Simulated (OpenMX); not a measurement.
## ZrOs: 7 runs along one coordinate

System: ZrOs (2 atoms in the cell).
Method: Kohn-Sham DFT of a periodic cell, PBE, OpenMX 2013 PBE set, no spin polarisation (OpenMX 3.8.5).

The 7 runs differ only in the geometry, by an even scaling of the cell at fixed fractional positions. The structure derives from an entry of the Crystallography Open Database.

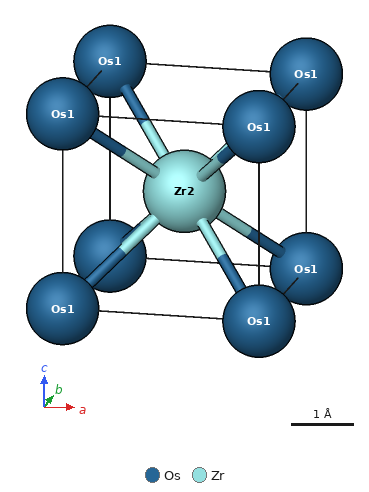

Figure 1. The structure of run 4 (ball-and-stick view of the cell of the calculation, seen slightly off an axis; atoms are numbered from 1 in the order of the input).

**Input of run 4**
```
System.CurrrentDirectory             ./
System.Name                          ZrOs
DATA.PATH                            ./DFT_DATA13
level.of.stdout                      1
level.of.fileout                     1
Species.Number                       2
<Definition.of.Atomic.Species
  Os  Os7.0-s3p2d2f1         Os_PBE13
  Zr  Zr7.0-s3p2d2           Zr_PBE13
Definition.of.Atomic.Species>

Atoms.Number                         2
Atoms.SpeciesAndCoordinates.Unit     FRAC
<Atoms.SpeciesAndCoordinates
    1  Os    0.0000000000    0.0000000000    0.0000000000   7.000  7.000
    2  Zr    0.5000000000    0.5000000000    0.5000000000   6.000  6.000
Atoms.SpeciesAndCoordinates>

Atoms.UnitVectors.Unit               Ang
<Atoms.UnitVectors
     3.2630000000    0.0000000000    0.0000000000
     0.0000000000    3.2630000000    0.0000000000
     0.0000000000    0.0000000000    3.2630000000
Atoms.UnitVectors>

scf.XcType                           GGA-PBE
scf.SpinPolarization                 off
scf.ElectronicTemperature            580.226
scf.energycutoff                     400.0
scf.maxIter                          100
scf.EigenvalueSolver                 band
scf.Kgrid                            9 9 9
scf.Mixing.Type                      rmm-diisk
scf.Init.Mixing.Weight               0.05
scf.Min.Mixing.Weight                0.001
scf.Max.Mixing.Weight                0.3
scf.Mixing.History                   25
scf.Mixing.StartPulay                8
scf.criterion                        1.0e-8
scf.stress.tensor                    on
MD.Type                              nomd
```

Command:
```bash
openmx ZrOs.dat -nt 1 > ZrOs.std
```

Run 6 has the same physical settings and fractional positions; its lattice vectors (Å) are:
```
   3.305939    0.000000    0.000000
   0.000000    3.305939    0.000000
   0.000000    0.000000    3.305939
```

**Results, with one run withheld**

```csv
run,volume per atom (Å³),"free energy per atom, from the lowest run given (meV)"
1,16.329,102.99
2,16.676,59.46
3,17.023,28.87
4,17.371,9.42
5,17.718,0.00
6,18.066,?
7,18.413,8.29
```

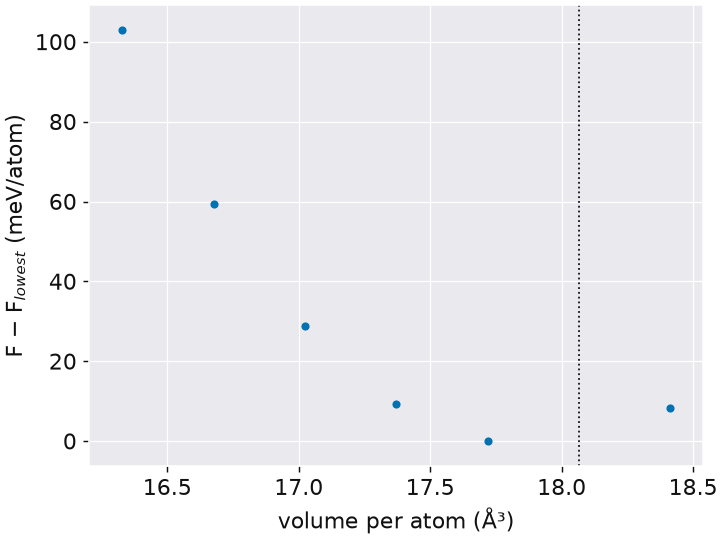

Figure 2. Free energy per atom of the runs given; the dotted line marks run 6.

Fit the runs given and predict run 6.

A cubic polynomial in V^(−2/3) (the Birch–Murnaghan form), fitted to the 6 runs given, misses them by at most 0.12 meV per atom. With x = V^(−2/3) − 0.14989 Å⁻², it reads F = 15.804 + 9092.5 x + 1.2352e+06 x² + 1.7163e+06 x³ (meV per atom). At run 6 it gives 0.06 meV per atom, and the run itself gives 0.02. The fit has its minimum at 17.892 Å³ per atom, where V d²F/dV² gives 207 GPa: the bulk modulus at this level, since symmetry fixes the shape and the positions.

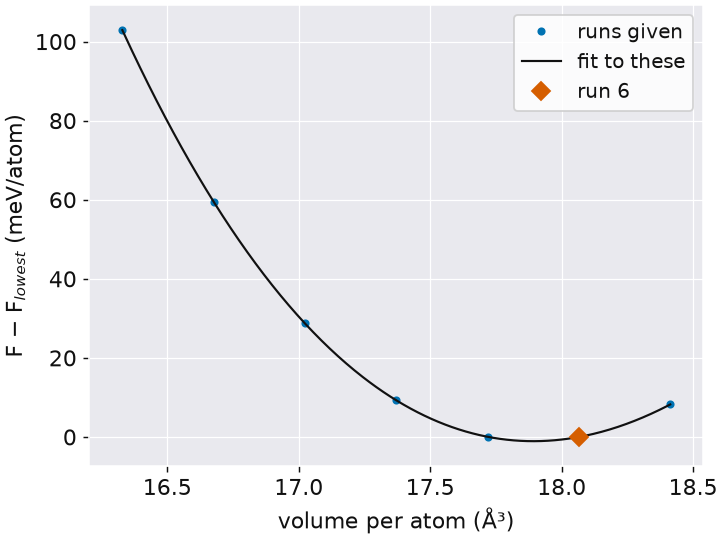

Figure 3. The fit and the withheld run.

**Some lines of the output (run 6)**
```
[...]
  Cell_Volume =    243.826591714221 (Bohr^3)
        Total energy (Hartree) at MD = 1
   kloop=0
   kloop=1
   kloop=364
```

Notes: Spin–orbit coupling is left out, which matters for Os. With a small basis of atomic orbitals these values can differ much from converged plane-wave results.

Cost: 7 timed runs behind this (PBE single point; inputs of 2 atoms) took 4.4 to 7.7 min of wall time each (median 6.2 min), on one thread of Intel Xeon at 2.7 GHz. The hosts were shared with other jobs.
